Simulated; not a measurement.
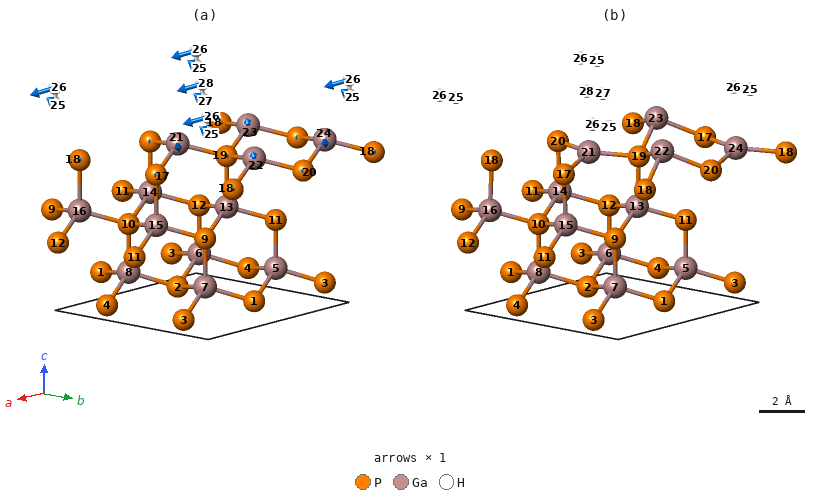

The structure of a slab of composition Ga3P3H (cut from the F-43m phase) before (left) and after (right) a constrained relaxation, at one scale. The blue arrows give the displacements, at their true length.

The picture is a ball-and-stick view of the cell of the calculation, outlined in the plane, without the vacuum (origin shifted), seen from a free direction.

Case: 2 H2 a cell, upright, over a bridge Ga-P site. The slab is the (1 1 1) face of GaP with H2 on it. 12 atoms are held fixed.

The calculation used DFT PBE+D3(BJ), scalar-relativistic, plane waves, PAW.

The input:
```yaml
crystal:
  lattice:
    - [7.7015734665, 0.0, 0.0]
    - [-3.8507867332, 6.6697582711, 0.0]
    - [0.0, 0.0, 25.8243469535]
  atoms:
    - { symbol: P, position: [0.5, 0.0, 0.3097851812] }
    - { symbol: P, position: [0.5, 0.5, 0.3097851812] }
    - { symbol: P, position: [0.0, 0.0, 0.3097851812] }
    - { symbol: P, position: [0.0, 0.5, 0.3097851812] }
    - { symbol: Ga, position: [0.1666666667, 0.8333333333, 0.340223068] }
    - { symbol: Ga, position: [0.1666666667, 0.3333333333, 0.340223068] }
    - { symbol: Ga, position: [0.6666666667, 0.8333333333, 0.340223068] }
    - { symbol: Ga, position: [0.6666666667, 0.3333333333, 0.340223068] }
    - { symbol: P, position: [0.6666666667, 0.8333333333, 0.4315367285] }
    - { symbol: P, position: [0.6666666667, 0.3333333333, 0.4315367285] }
    - { symbol: P, position: [0.1666666667, 0.8333333333, 0.4315367285] }
    - { symbol: P, position: [0.1666666667, 0.3333333333, 0.4315367285] }
    - { symbol: Ga, position: [0.3333333333, 0.6666666667, 0.4595772052] }
    - { symbol: Ga, position: [0.3333333333, 0.1666666667, 0.4595772052] }
    - { symbol: Ga, position: [0.8333333333, 0.6666666667, 0.4595772052] }
    - { symbol: Ga, position: [0.8333333333, 0.1666666667, 0.4595772052] }
    - { symbol: P, position: [0.8333333333, 0.6666666667, 0.5556507808] }
    - { symbol: P, position: [0.8333333333, 0.1666666667, 0.5556507808] }
    - { symbol: P, position: [0.3333333333, 0.6666666667, 0.5556507808] }
    - { symbol: P, position: [0.3333333333, 0.1666666667, 0.5556507808] }
    - { symbol: Ga, position: [0.5, 0.5, 0.581803061] }
    - { symbol: Ga, position: [0.5, 0.0, 0.581803061] }
    - { symbol: Ga, position: [0.0, 0.5, 0.581803061] }
    - { symbol: Ga, position: [0.0, 0.0, 0.581803061] }
    - { symbol: H, position: [0.9166666667, 1.0833333333, 0.6654450599] }
    - { symbol: H, position: [0.9166666667, 1.0833333333, 0.6944874206] }
    - { symbol: H, position: [1.4166666667, 1.5833333333, 0.6654450599] }
    - { symbol: H, position: [1.4166666667, 1.5833333333, 0.6944874206] }
basis:
  ecutwfc: 420
kpoints:
  mp_grid: { grid: [3, 3, 1] }
hamiltonian:
  xc: pbe
  dispersion: d3bj
scf:
  occupations: { method: gaussian, width: 0.05 }
output:
  forces: true
  eigenvalues: true
  write_density: true
  write_potential: true
  elf: true
  volumetric_format: npy
relax:
  adjacent_minimum: "off"
  f_tol: 0.04
  max_steps: 100
  constraints: [{ sites: [0, 1, 2, 3, 4, 5, 6, 7, 8, 9, 10, 11] }]
efield:
  axis: 3
  dipole_correction: true
  ramp_width: 0.04
```

Launched with:
```bash
dft run input.yaml --threads 4 --pin off --max-ram 10240MiB --backend cpu --events-out ev --progress --plain --runs-dir out
```

Describe what moved and what it gained.

Answer. Over 20 accepted moves (23 points after the start) the energy falls by 0.334 eV per cell of the calculation. Largest force component left free by the constraints: 0.4 eV/Å at the start, 0.027 eV/Å at the end. The line search rejected the trial steps at points 8, 11, 16 of the run, counted from 0. The forces were under the threshold at step 17 (counted from 0), but the run went on from there. The largest moves, 1.20 Å, are those of H26 and H28. H28 goes at 74° to the normal (−c side). By element the largest moves are H 1.20 Å, Ga 0.41 Å, P 0.10 Å. The cell doesn't change. Some distances before and after: P17–Ga23 2.324 → 2.424 Å, P18–Ga22 2.324 → 2.381 Å, P18–Ga24 2.324 → 2.292 Å, Ga13–P19 2.481 → 2.449 Å. Bond angles that change, for instance: P17–Ga23–P18 111.9° → 99.8°, Ga16–P18–Ga24 106.9° → 95.1°, Ga16–P18–Ga22 106.9° → 117.0°. Cost: 8.5 min on 4 threads of Intel(R) Xeon(R) Platinum 8488C (Sapphire Rapids), with other jobs on the host, peak memory 3.3 GiB.

Limits of the set-up: the periodic images lie only 7.7 Å apart, so the values are limited by the cell's size.
